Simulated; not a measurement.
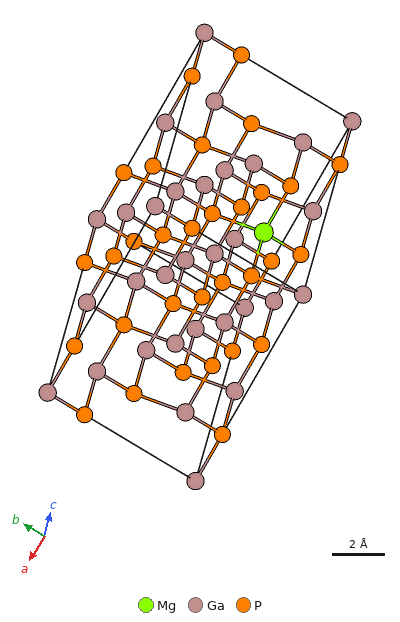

Fig. 1: The starting structure (ball-and-stick view of the cell of the calculation, seen at an oblique angle). An atom can appear more than once, as a periodic image. Near neighbours in the periodic cell (some may lie outside the picture): Mg has 4 P at 2.35 Å; Ga has 4 P at 2.35 Å; P has 3 Ga at 2.35 Å and 1 Mg at 2.35 Å; P has 4 Ga at 2.35 Å.

Geometry relaxation, with input and output: MgGa15P16 (part 1 of 3)

- system: MgGa15P16 (defect cell, 32 atoms in the cell)
- method: DFT PBEsol, scalar-relativistic, plane waves, PAW, spin-polarised

The structure derives from a Materials Project entry. It belongs to a series of runs on one base structure; here: Mg_Ga, charge +0, atoms relaxed at the host's cell.

### Input file
```yaml
crystal:
  lattice:
    - [5.4384489087, -5.4384489087, 5.4384489087]
    - [-5.4384489087, 5.4384489087, 5.4384489087]
    - [-5.4384489087, -5.4384489087, -5.4384489087]
  atoms:
    - { symbol: Mg, position: [0.25, 0.25, 0.5], spin: 0.2 }
    - { symbol: Ga, position: [0.5, 0.25, 0.25] }
    - { symbol: Ga, position: [0.75, 0.25, 0.0] }
    - { symbol: Ga, position: [0.0, 0.5, 0.5] }
    - { symbol: Ga, position: [0.25, 0.5, 0.25] }
    - { symbol: Ga, position: [0.0, 0.25, 0.75] }
    - { symbol: Ga, position: [0.75, 0.75, 0.5] }
    - { symbol: Ga, position: [0.5, 0.5, 0.0] }
    - { symbol: Ga, position: [0.75, 0.5, 0.75] }
    - { symbol: Ga, position: [0.0, 0.75, 0.25] }
    - { symbol: Ga, position: [0.5, 0.0, 0.5] }
    - { symbol: Ga, position: [0.25, 0.75, 0.0] }
    - { symbol: Ga, position: [0.75, 0.0, 0.25] }
    - { symbol: Ga, position: [0.5, 0.75, 0.75] }
    - { symbol: Ga, position: [0.0, 0.0, 0.0] }
    - { symbol: Ga, position: [0.25, 0.0, 0.75] }
    - { symbol: P, position: [0.25, 0.0, 0.5], spin: 0.2 }
    - { symbol: P, position: [0.5, 0.0, 0.25] }
    - { symbol: P, position: [0.75, 0.0, 0.0] }
    - { symbol: P, position: [0.0, 0.25, 0.5], spin: 0.2 }
    - { symbol: P, position: [0.25, 0.25, 0.25], spin: 0.2 }
    - { symbol: P, position: [0.0, 0.0, 0.75] }
    - { symbol: P, position: [0.75, 0.5, 0.5] }
    - { symbol: P, position: [0.5, 0.25, 0.0] }
    - { symbol: P, position: [0.75, 0.25, 0.75] }
    - { symbol: P, position: [0.0, 0.5, 0.25] }
    - { symbol: P, position: [0.5, 0.75, 0.5] }
    - { symbol: P, position: [0.25, 0.5, 0.0] }
    - { symbol: P, position: [0.75, 0.75, 0.25] }
    - { symbol: P, position: [0.5, 0.5, 0.75], spin: 0.2 }
    - { symbol: P, position: [0.0, 0.75, 0.0] }
    - { symbol: P, position: [0.25, 0.75, 0.75] }
  host:
    lattice:
      - [0.0, 2.7192244544, 2.7192244544]
      - [2.7192244544, 0.0, 2.7192244544]
      - [2.7192244544, 2.7192244544, 0.0]
    atoms:
      - { symbol: Ga, position: [0.0, 0.0, 0.0] }
      - { symbol: P, position: [0.25, 0.25, 0.25] }
basis:
  ecutwfc: 420
  xc_grid: 2
kpoints:
  mp_grid: { grid: [2, 2, 2], shift: [0.5, 0.5, 0.5] }
hamiltonian:
  xc: pbesol
scf:
  occupations: { method: gaussian, width: 0.02 }
  lower_state_search: "off"
output:
  forces: true
  stress: false
  eigenvalues: true
  populations: true
  charged_corrections:
    defect_position: [0.25, 0.25, 0.5]
    epsilon: [[12.621, 0.0, 0.0], [0.0, 12.621, 0.0], [0.0, 0.0, 12.621]]
magnetization:
  spin_polarized: true
relax:
  adjacent_minimum: "off"
  f_tol: 0.03
  max_steps: 40
```

Hardware: 8 threads of Arm Neoverse V2, 24 GiB of memory available, shared host.

Command:
```bash
dft run input.yaml --threads 8 --pin off --max-ram 16384MiB --backend cpu --events-out ev --progress --plain --runs-dir out
```

### Output
```
Engine: dft, aarch64-unknown-linux-gnu
Pseudopotentials: kind: paw
Pseudopotential: Mg, paw, valence charge 10, recommended cutoff 420 eV (normal), Mg.paw
Pseudopotential: Ga, paw, valence charge 13, recommended cutoff 420 eV (normal), Ga.paw
Pseudopotential: P, paw, valence charge 5, recommended cutoff 420 eV (normal), P.paw
Functional definition: PBEsol
  exchange = pbesol_x
  correlation = pbesol_c
Crystal: 32 atoms, lattice volume = 643.406 Å³
Basis set: ecut = 420 eV, 12623 PW (Γ), exchange–correlation on 128×128×128 points (8 copies of the dense FFT grid, shifted against one another)
Bands: 175, of which v1, the nominal top of the filled ones, is band 143 counted from 1 (142 counted from 0)
Symmetry: 24 space group operations
Space group: I-43m (ITA 217), of the structure as read, at distance tolerance 8.6e-5 Å
Magnetic group: BNS 217.78 (UNI 1580), of the structure as read, at distance tolerance 8.6e-5 Å
k-points: 2 of 8 (time reversal used)
Non-local potential: Mg, projectors of the file, l = 0: 3, l = 1: 2, l = 2: 1
Non-local potential: Ga, projectors of the file, l = 0: 2, l = 1: 2, l = 2: 3, l = 3: 1
Non-local potential: P, projectors of the file, l = 0: 2, l = 1: 2, l = 2: 2
PAW form: soft (Blöchl's): semilocal exchange-correlation on the pseudo side does not see the compensation charge
PAW frozen core: Mg, regenerated for the run's functional, and the local potential with it (the file was generated under x = pbe(κ = 0.804, μ = 0.2195149727645171), c = pbe(β = 0.06672455060314922))
PAW frozen core: Ga, regenerated for the run's functional, and the local potential with it (the file was generated under x = pbe(κ = 0.804, μ = 0.2195149727645171), c = pbe(β = 0.06672455060314922))
PAW frozen core: P, regenerated for the run's functional, and the local potential with it (the file was generated under x = pbe(κ = 0.804, μ = 0.2195149727645171), c = pbe(β = 0.06672455060314922))
PAW one-centre angular grid: Mg, 110 points (default); XC on 64 Gauss nodes
PAW one-centre angular grid: Ga, 590 points (default); XC on 64 Gauss nodes
PAW one-centre angular grid: P, 110 points (default); XC on 64 Gauss nodes
Initial density: superposition of atomic densities (chi_scale 0.1, normalization cell, long waves kept (reshape's long-wave potential 0.12 eV rms))
Starting moments: Σ|m| = 1 μB on 5 of 32 sites
Initial wavefunctions: pseudopotential atomic-orbital guess
Functional: x = pbesol(κ = 0.804, μ = 0.12345679012345678), c = pbesol(β = 0.046)
SCF iter   1: F=—  HF=-69917.620994 eV  |F-HF|=—  |Δ(HF+E_count)|=         —  Δρ=2.38e-2 (↑2.22e-2 ↓2.38e-2)  dr2=1.98e1  dr2_m=1.03e-1  M=0.561 μB ∫|m|=0.588 μB  β_m=0.30  ethr=3.10e-3  ⟨swp⟩=7.5  Hψ=3280  notcnv=0
preconditioner: auto → Kerker (q_TF=auto, 2.382 Å⁻¹)  [metal: Δε(μ)=0.015 eV  Ē_g=13.129 eV  σ=0.020 eV  W_gap=0.40  n_scr=140 (ndim 8)  ℏωp=24.4 eV  f_vac=0.000  D(μ)=70.59/eV (n_scr^D=958)]
spin=Collinear: Kerker preconditioning applied to the charge; magnetization (m = ρ↑ − ρ↓) channel mixes plain (no charge-response kernel on spin).
SCF iter   2: F=—  HF=-69914.978711 eV  |F-HF|=—  |Δ(HF+E_count)|=    2.64e0  Δρ=1.76e-2 (↑1.69e-2 ↓1.76e-2)  dr2=1.10e1  dr2_m=5.11e-2  M=0.838 μB ∫|m|=0.843 μB  β_m=0.30  ethr=3.10e-3  ⟨swp⟩=2.0  Hψ=836  notcnv=0  defer=100
SCF iter   3: F=—  HF=-69912.473589 eV  |F-HF|=—  |Δ(HF+E_count)|=    2.51e0  Δρ=4.64e-3 (↑4.64e-3 ↓4.62e-3)  dr2=6.54e-1  dr2_m=2.22e-2  M=0.632 μB ∫|m|=0.643 μB  β_m=0.30  ethr=3.10e-3  ⟨swp⟩=4.0  Hψ=918  notcnv=0  defer=100
SCF iter   4: F=—  HF=-69912.314635 eV  |F-HF|=—  |Δ(HF+E_count)|=   1.59e-1  Δρ=2.81e-3 (↑2.80e-3 ↓2.81e-3)  dr2=2.52e-1  dr2_m=1.13e-2  M=0.564 μB ∫|m|=0.578 μB  β_m=0.30  ethr=2.29e-4  ⟨swp⟩=4.5  Hψ=1480  notcnv=0  defer=78
SCF iter   5: F=—  HF=-69912.299665 eV  |F-HF|=—  |Δ(HF+E_count)|=   1.50e-2  Δρ=1.85e-3 (↑1.73e-3 ↓1.85e-3)  dr2=6.95e-2  dr2_m=5.75e-3  M=0.537 μB ∫|m|=0.552 μB  β_m=0.30  ethr=8.84e-5  ⟨swp⟩=2.5  Hψ=1264  notcnv=0  defer=78
SCF iter   6: F=—  HF=-69912.298822 eV  |F-HF|=—  |Δ(HF+E_count)|=   8.44e-4  Δρ=1.19e-3 (↑9.50e-4 ↓1.19e-3)  dr2=2.84e-2  dr2_m=2.91e-3  M=0.534 μB ∫|m|=0.548 μB  β_m=0.30  ethr=2.44e-5  ⟨swp⟩=3.2  Hψ=1245  notcnv=0  defer=78
SCF iter   7: F=—  HF=-69912.295744 eV  |F-HF|=—  |Δ(HF+E_count)|=   3.08e-3  Δρ=6.09e-4 (↑6.09e-4 ↓4.84e-4)  dr2=2.17e-3  dr2_m=1.51e-3  M=0.508 μB ∫|m|=0.523 μB  β_m=0.30  ethr=9.98e-6  ⟨swp⟩=2.2  Hψ=1245  notcnv=0  defer=78
Mixer restart at iter 7: flushing history
spin-set hold released at iteration 7 (site moments contracting): the magnetisation degrees of freedom join the quasi-Newton model from the next iteration; the mixer history was flushed
SCF iter   8: F=—  HF=-69912.295871 eV  |F-HF|=—  |Δ(HF+E_count)|=   1.26e-4  Δρ=4.39e-4 (↑4.39e-4 ↓3.71e-4)  dr2=1.85e-3  dr2_m=7.77e-4  M=0.505 μB ∫|m|=0.520 μB  β_m=0.54  ethr=7.62e-7  ⟨swp⟩=2.0  Hψ=1256  notcnv=0  defer=78
preconditioner: auto → Resta (q_TF=auto, 2.382 Å⁻¹)  ε∞=4.1  [insulator: Δε(μ)=0.046 eV  Ē_g=13.770 eV  σ=0.020 eV  W_gap=0.67  n_scr=140 (ndim 8)  ℏωp=24.4 eV  f_vac=0.003  D(μ)=20.52/eV (n_scr^D=140)  ε∞_Penn≈4.1]
spin=Collinear: Resta preconditioning applied to the charge; magnetization (m = ρ↑ − ρ↓) channel mixes plain (no charge-response kernel on spin).
SCF iter   9: F=—  HF=-69912.296233 eV  |F-HF|=—  |Δ(HF+E_count)|=   3.63e-4  Δρ=1.24e-4 (↑1.24e-4 ↓1.05e-4)  dr2=2.46e-4  dr2_m=4.63e-5  M=0.500 μB ∫|m|=0.513 μB  β_m=0.57  ethr=6.50e-7  ⟨swp⟩=2.0  Hψ=995  notcnv=0  defer=78
SCF iter  10: F=—  HF=-69912.296269 eV  |F-HF|=—  |Δ(HF+E_count)|=   3.52e-5  Δρ=3.94e-5 (↑3.94e-5 ↓3.45e-5)  dr2=4.92e-5  dr2_m=1.60e-6  M=0.498 μB ∫|m|=0.510 μB  β_m=0.79  ethr=8.64e-8  ⟨swp⟩=2.0  Hψ=1184  notcnv=0  defer=78
SCF iter  11: F=-69912.296287 eV  HF=-69912.296286 eV  |F-HF|=3.65e-7  |Δ(HF+E_count)|=   1.78e-5  Δρ=8.14e-6 (↑8.14e-6 ↓8.06e-6)  dr2=2.56e-6  dr2_m=1.90e-8  M=0.498 μB ∫|m|=0.510 μB  ethr=7.89e-9  ⟨swp⟩=14.0  Hψ=3734  notcnv=0
SCF 1 converged in 11 iterations: F = -69912.296287 eV  dr2 = 2.56e-6
  greatest PAW one-centre occupation: 1.000 electrons in one spin orbital (limit 2), on the Mg atom at site 0 (counted from 0), in its partial waves of l = 0
relax step   1: F+E_penalty+E_count = -69912.29628662 eV  Δ(F+E_penalty+E_count) = +0.000e0 eV  max|allowed force component| = 7.381e-1 eV/Å  Δτ_max = 0.0000 Å  (11 SCF iters, dr2 threshold 2.25e-5 eV, accepted)
Initial density: handed on by an earlier stage of this run
Starting moments: Σ|m| = 1 μB on 5 of 32 sites; this step starts from the density that it was given
Initial wavefunctions: those handed on with the density
iter 1 solved again at ethr=2.78e-5 eV; its pass at ethr=3.10e-3 eV (dr2=7.92e-2 eV) is discarded
SCF iter   1: F=—  HF=-69912.584891 eV  |F-HF|=—  |Δ(HF+E_count)|=         —  Δρ=1.50e-3 (↑1.47e-3 ↓1.50e-3)  dr2=8.18e-2  dr2_m=1.19e-4  M=0.495 μB ∫|m|=0.507 μB  β_m=0.30  ethr=2.78e-5  ⟨swp⟩=2.0  Hψ=2140  notcnv=0  defer=84
preconditioner: auto → Resta (q_TF=auto, 2.382 Å⁻¹)  ε∞=4.1  [insulator: Δε(μ)=0.044 eV  Ē_g=13.788 eV  σ=0.020 eV  W_gap=0.66  n_scr=140 (ndim 8)  ℏωp=24.4 eV  f_vac=0.003  D(μ)=19.90/eV (n_scr^D=140)  ε∞_Penn≈4.1]
spin=Collinear: Resta preconditioning applied to the charge; magnetization (m = ρ↑ − ρ↓) channel mixes plain (no charge-response kernel on spin).
SCF iter   2: F=—  HF=-69912.573379 eV  |F-HF|=—  |Δ(HF+E_count)|=   1.15e-2  Δρ=1.07e-3 (↑1.05e-3 ↓1.07e-3)  dr2=3.68e-2  dr2_m=6.32e-5  M=0.495 μB ∫|m|=0.508 μB  β_m=0.61  ethr=2.78e-5  ⟨swp⟩=2.0  Hψ=748  notcnv=0  defer=84
SCF iter   3: F=—  HF=-69912.564372 eV  |F-HF|=—  |Δ(HF+E_count)|=   9.01e-3  Δρ=1.53e-4 (↑1.53e-4 ↓1.45e-4)  dr2=4.64e-4  dr2_m=1.68e-6  M=0.496 μB ∫|m|=0.509 μB  β_m=0.73  ethr=1.29e-5  ⟨swp⟩=3.0  Hψ=871  notcnv=0  defer=84
SCF iter   4: F=—  HF=-69912.564544 eV  |F-HF|=—  |Δ(HF+E_count)|=   1.72e-4  Δρ=3.90e-5 (↑3.89e-5 ↓3.90e-5)  dr2=3.92e-5  dr2_m=8.14e-8  M=0.496 μB ∫|m|=0.509 μB  β_m=0.69  ethr=1.63e-7  ⟨swp⟩=2.5  Hψ=1212  notcnv=0  defer=84
SCF iter   5: F=-69912.564523 eV  HF=-69912.564531 eV  |F-HF|=8.12e-6  |Δ(HF+E_count)|=   1.31e-5  Δρ=1.78e-5 (↑1.78e-5 ↓1.78e-5)  dr2=7.49e-6  dr2_m=8.69e-9  M=0.496 μB ∫|m|=0.509 μB  ethr=1.19e-8  ⟨swp⟩=13.5  Hψ=3361  notcnv=0
SCF 2 converged in 5 iterations: F = -69912.564523 eV  dr2 = 7.49e-6
relax step   2: F+E_penalty+E_count = -69912.56452271 eV  Δ(F+E_penalty+E_count) = -2.682e-1 eV  max|allowed force component| = 2.070e-1 eV/Å  Δτ_max = 0.0843 Å  (5 SCF iters, dr2 threshold 3.40e-5 eV, accepted)
SCF iter   1: F=—  HF=-69912.590153 eV  |F-HF|=—  |Δ(HF+E_count)|=         —  Δρ=6.69e-4 (↑6.46e-4 ↓6.69e-4)  dr2=2.66e-2  dr2_m=3.49e-5  M=0.496 μB ∫|m|=0.509 μB  β_m=0.30  ethr=6.80e-5  ⟨swp⟩=4.0  Hψ=1274  notcnv=0  defer=84
preconditioner: auto → Resta (q_TF=auto, 2.382 Å⁻¹)  ε∞=4.1  [insulator: Δε(μ)=0.045 eV  Ē_g=13.785 eV  σ=0.020 eV  W_gap=0.66  n_scr=140 (ndim 8)  ℏωp=24.4 eV  f_vac=0.003  D(μ)=19.80/eV (n_scr^D=140)  ε∞_Penn≈4.1]
spin=Collinear: Resta preconditioning applied to the charge; magnetization (m = ρ↑ − ρ↓) channel mixes plain (no charge-response kernel on spin).
SCF iter   2: F=—  HF=-69912.586633 eV  |F-HF|=—  |Δ(HF+E_count)|=   3.52e-3  Δρ=4.66e-4 (↑4.52e-4 ↓4.66e-4)  dr2=1.08e-2  dr2_m=1.86e-5  M=0.496 μB ∫|m|=0.509 μB  β_m=0.57  ethr=9.32e-6  ⟨swp⟩=2.0  Hψ=921  notcnv=0  defer=84
SCF iter   3: F=—  HF=-69912.584099 eV  |F-HF|=—  |Δ(HF+E_count)|=   2.53e-3  Δρ=8.79e-5 (↑8.79e-5 ↓8.39e-5)  dr2=1.73e-4  dr2_m=8.48e-7  M=0.497 μB ∫|m|=0.509 μB  β_m=0.67  ethr=3.80e-6  ⟨swp⟩=2.0  Hψ=847  notcnv=0  defer=84
SCF iter   4: F=—  HF=-69912.584277 eV  |F-HF|=—  |Δ(HF+E_count)|=   1.77e-4  Δρ=2.75e-5 (↑2.75e-5 ↓2.64e-5)  dr2=1.77e-5  dr2_m=5.75e-8  M=0.497 μB ∫|m|=0.509 μB  β_m=0.63  ethr=6.08e-8  ⟨swp⟩=3.0  Hψ=1220  notcnv=0  defer=84
iter 5 did not close the SCF: its close was put off for a magnetic moment that had not settled (scf_convergence_deferred on its scf_iter line)
SCF iter   5: F=-69912.584266 eV  HF=-69912.584268 eV  |F-HF|=1.46e-6  |Δ(HF+E_count)|=   9.07e-6  Δρ=9.59e-6 (↑9.59e-6 ↓9.46e-6)  dr2=2.52e-6  dr2_m=7.74e-9  M=0.497 μB ∫|m|=0.509 μB  β_m=0.64  ethr=9.40e-10  ⟨swp⟩=13.5  Hψ=3594  notcnv=0
SCF iter   6: F=-69912.584267 eV  HF=-69912.584267 eV  |F-HF|=5.36e-8  |Δ(HF+E_count)|=   4.42e-7  Δρ=3.21e-6 (↑3.17e-6 ↓3.21e-6)  dr2=3.34e-7  dr2_m=8.13e-10  M=0.497 μB ∫|m|=0.509 μB  ethr=8.82e-10  ⟨swp⟩=3.0  Hψ=2445  notcnv=0
SCF 3 converged in 6 iterations: F = -69912.584267 eV  dr2 = 3.34e-7
relax step   3: F+E_penalty+E_count = -69912.58426729 eV  Δ(F+E_penalty+E_count) = -1.974e-2 eV  max|allowed force component| = 6.830e-2 eV/Å  Δτ_max = 0.0447 Å  (6 SCF iters, dr2 threshold 2.68e-6 eV, accepted)
SCF iter   1: F=—  HF=-69912.591030 eV  |F-HF|=—  |Δ(HF+E_count)|=         —  Δρ=2.32e-4 (↑2.29e-4 ↓2.32e-4)  dr2=2.26e-3  dr2_m=1.44e-6  M=0.497 μB ∫|m|=0.509 μB  β_m=0.30  ethr=8.95e-6  ⟨swp⟩=4.0  Hψ=1264  notcnv=0  defer=84
preconditioner: auto → Resta (q_TF=auto, 2.382 Å⁻¹)  ε∞=4.1  [insulator: Δε(μ)=0.046 eV  Ē_g=13.777 eV  σ=0.020 eV  W_gap=0.66  n_scr=140 (ndim 8)  ℏωp=24.4 eV  f_vac=0.003  D(μ)=19.77/eV (n_scr^D=140)  ε∞_Penn≈4.1]
spin=Collinear: Resta preconditioning applied to the charge; magnetization (m = ρ↑ − ρ↓) channel mixes plain (no charge-response kernel on spin).
SCF iter   2: F=—  HF=-69912.590745 eV  |F-HF|=—  |Δ(HF+E_count)|=   2.85e-4  Δρ=1.63e-4 (↑1.62e-4 ↓1.63e-4)  dr2=9.20e-4  dr2_m=7.87e-7  M=0.497 μB ∫|m|=0.509 μB  β_m=0.58  ethr=7.92e-7  ⟨swp⟩=2.0  Hψ=906  notcnv=0  defer=84
SCF iter   3: F=—  HF=-69912.590547 eV  |F-HF|=—  |Δ(HF+E_count)|=   1.98e-4  Δρ=2.73e-5 (↑2.73e-5 ↓2.71e-5)  dr2=1.45e-5  dr2_m=4.91e-8  M=0.497 μB ∫|m|=0.509 μB  β_m=0.69  ethr=3.23e-7  ⟨swp⟩=2.0  Hψ=789  notcnv=0  defer=84
SCF iter   4: F=—  HF=-69912.590744 eV  |F-HF|=—  |Δ(HF+E_count)|=   1.98e-4  Δρ=8.03e-6 (↑8.03e-6 ↓8.02e-6)  dr2=1.58e-6  dr2_m=5.49e-9  M=0.497 μB ∫|m|=0.509 μB  β_m=0.64  ethr=5.07e-9  ⟨swp⟩=2.0  Hψ=1172  notcnv=0  defer=84
SCF iter   5: F=—  HF=-69912.590744 eV  |F-HF|=—  |Δ(HF+E_count)|=   6.23e-7  Δρ=3.35e-6 (↑3.26e-6 ↓3.35e-6)  dr2=2.38e-7  dr2_m=9.40e-10  M=0.497 μB ∫|m|=0.509 μB  β_m=0.63  ethr=5.53e-10  ⟨swp⟩=2.0  Hψ=1169  notcnv=0  defer=84
SCF iter   6: F=-69912.590744 eV  HF=-69912.590744 eV  |F-HF|=1.66e-8  |Δ(HF+E_count)|=   1.37e-8  Δρ=1.27e-6 (↑1.22e-6 ↓1.27e-6)  dr2=3.50e-8  dr2_m=1.38e-10  M=0.497 μB ∫|m|=0.510 μB  ethr=3.51e-11  ⟨swp⟩=11.2  Hψ=3083  notcnv=0
SCF 4 converged in 6 iterations: F = -69912.590744 eV  dr2 = 3.50e-8
relax step   4: F+E_penalty+E_count = -69912.59074384 eV  Δ(F+E_penalty+E_count) = -6.477e-3 eV  max|allowed force component| = 4.653e-3 eV/Å  Δτ_max = 0.0088 Å  (6 SCF iters, accepted)
```

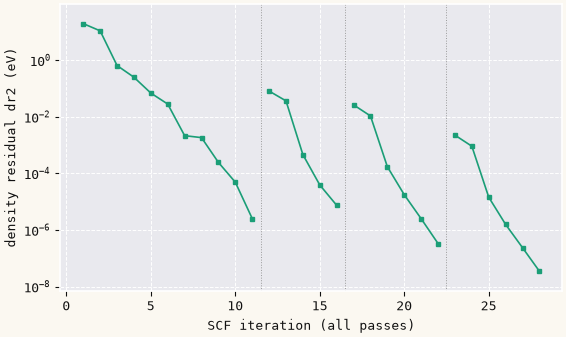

Fig. 2: Convergence of the self-consistent field: density residual dr2 against the SCF iteration. The dotted lines part the SCF passes of the relaxation: geometry steps, rejected trials and re-solves on a re-selected basis. The passes take 11, 5, 6 and 6 iterations.

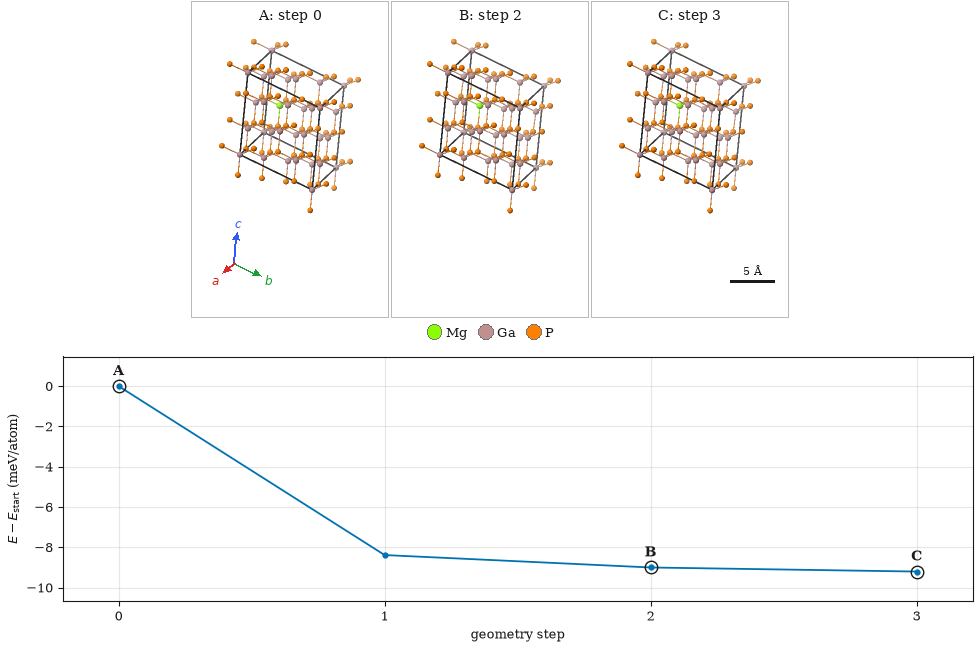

Fig. 3: Frames of the relaxation (ball-and-stick view of the cell of the calculation, with bonded neighbours outside it, seen slightly off an axis) above the curves, on which the letters mark them (the first geometry is step 0 here and step 1 in the log).

Timing: the PBEsol relaxation behind this (32 atoms in its input) took 43 s (wall time) on 8 threads of Arm Neoverse V2. The machine was shared, so the time is rough. The program was a development build.
